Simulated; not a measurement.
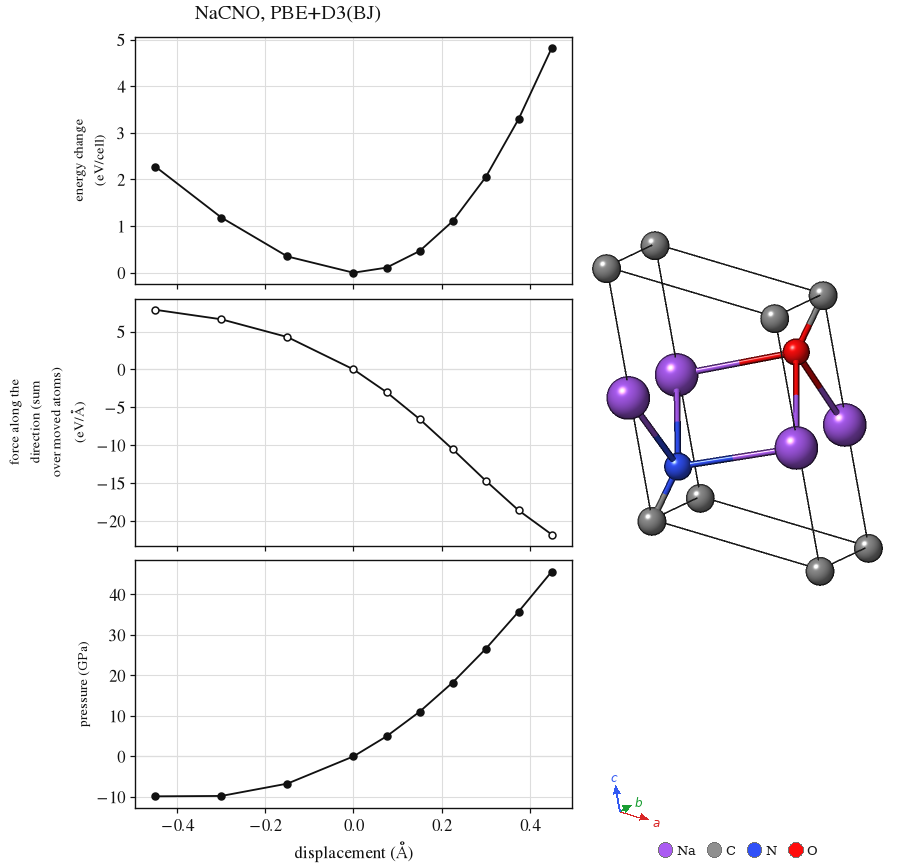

The picture above shows the energy change, force along the direction (sum over moved atoms) and pressure against displacement for NaCNO, space group Cm (No. 8). The cell is drawn beside the plot.

Structure:
```yaml
crystal:
  lattice:
    - [3.10302, -1.78956, -0.36915]
    - [3.10302, 1.78956, -0.36915]
    - [-3.26233, 0.00000, 5.45407]
  atoms:
    - { symbol: Na, position: [0.99072, 0.99072, 0.48000] }
    - { symbol: C, position: [0.99786, 0.99786, 0.99232] }
    - { symbol: N, position: [0.16822, 0.16822, 0.22701] }
    - { symbol: O, position: [0.82320, 0.82320, 0.75067] }
```

Calculation: one atom of a crystal moved along a line, all else fixed, by plane-wave density functional theory with PAW datasets, free energies less that of the undisturbed cell, pressure positive in compression; scalar-relativistic. Level: PBE with D3(BJ), no spin polarisation.

- wave cutoff: 420 eV
- k mesh: 8×8×6
- occupations: Gaussian
- smearing width: 0.05 eV
- k shift: (0, 0, 0) (mesh steps)
- start: relaxed
- moved atom: 4
- direction: (0.5774, 0.5774, 0.5774) (Cartesian unit vector)

Q: Does the undistorted structure sit at the bottom of the curve?

A: Yes: the energy rises on both sides of the starting structure, which is therefore a minimum along this path.

Q: How does the force along the direction (sum over moved atoms) vary with displacement?

A: It falls from 7.9 eV/Å at displacement −0.450 Å to −21.8 eV/Å at 0.450 Å, and changes sign near 0.00 Å.

Limits of the calculation: atoms far too close at some points of the scan.

Time and hardware: 10 of the runs behind this (PBE+D3(BJ) single point; inputs of 4 atoms) needed 13 to 19 s of wall time each (median 14 s), on one thread of Arm Neoverse V2. Launch command: `dft run input.yaml --threads 1 --pin off --max-ram 2560MiB --backend cpu --events-out ev --progress --plain --runs-dir out`. The hosts were shared with other jobs. The program was a development build.
